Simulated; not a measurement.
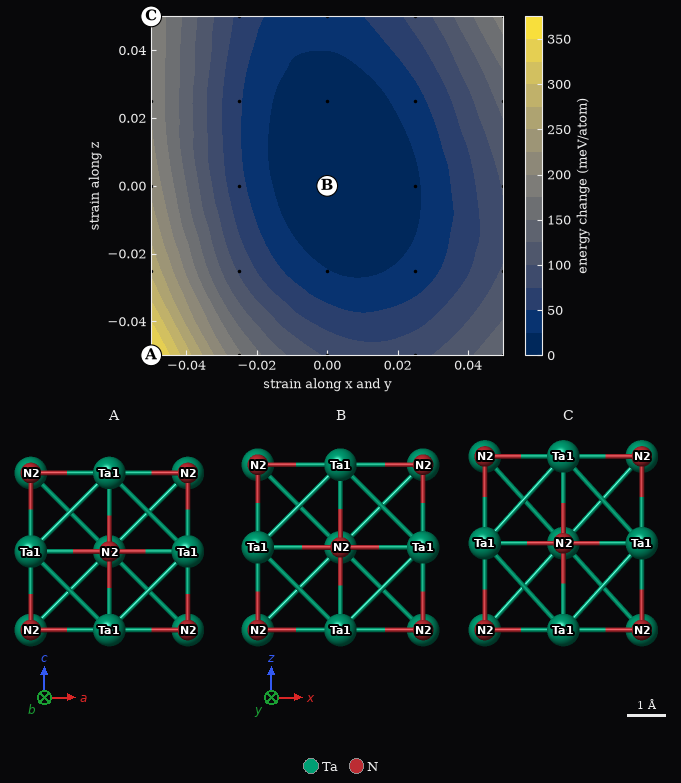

A scan of crystalline TaN (Fm-3m): the cell is strained equally along x and y and separately along z, with the atoms kept at their fractional coordinates. x, y and z are the Cartesian axes of the input. The map is interpolated between the computed points (dots). The lettered frames are marked on it. Style: ball-and-stick. Shown: the conventional cell (4 times the calculation's cell), along the b axis. Lengths and directions refer to the drawn axes.

Computed with an electronic-structure code, DFT PBEsol, scalar-relativistic, plane waves, PAW. (plane-wave cutoff 420 eV; k-point mesh 18 × 18 × 18; occupations gaussian; smearing width 0.15 eV; no spin polarisation). Energies (free energies at the smearing named) are counted from the cell as listed in its source, which wasn't relaxed.

What does the map show?

Answer. In pairs of (strain along x and y; strain along z): the lowest computed point lies at (0.000, 0.000) (0 meV/atom), the highest at (−0.050, −0.050) (366 meV/atom). The valley is tilted: raising the in-plane strain is made harder by raising the strain along z. Over the ranges scanned the energy rises more along the first axis, the in-plane strain. The pressure runs from −35.5 GPa at (0.050, 0.050) to 85.2 GPa at (−0.050, −0.050). The frames lie at A (−0.050, −0.050): 366 meV/atom, B (0.000, 0.000): 0 meV/atom, C (−0.050, 0.050): 198 meV/atom.

Run times: 25 of the runs behind this (PBEsol single point; inputs of 2 atoms) took 3.1 to 18 s of wall time each (median 11 s), on one thread of Intel Xeon Platinum 8488C (Sapphire Rapids) or Intel Xeon at 2.7 GHz. Launch command: `dft run input.yaml --threads 1 --pin off --max-ram 2560MiB --backend cpu --events-out ev --progress --plain --runs-dir out`. The hosts were shared, so the times are rough. The program was a development build.
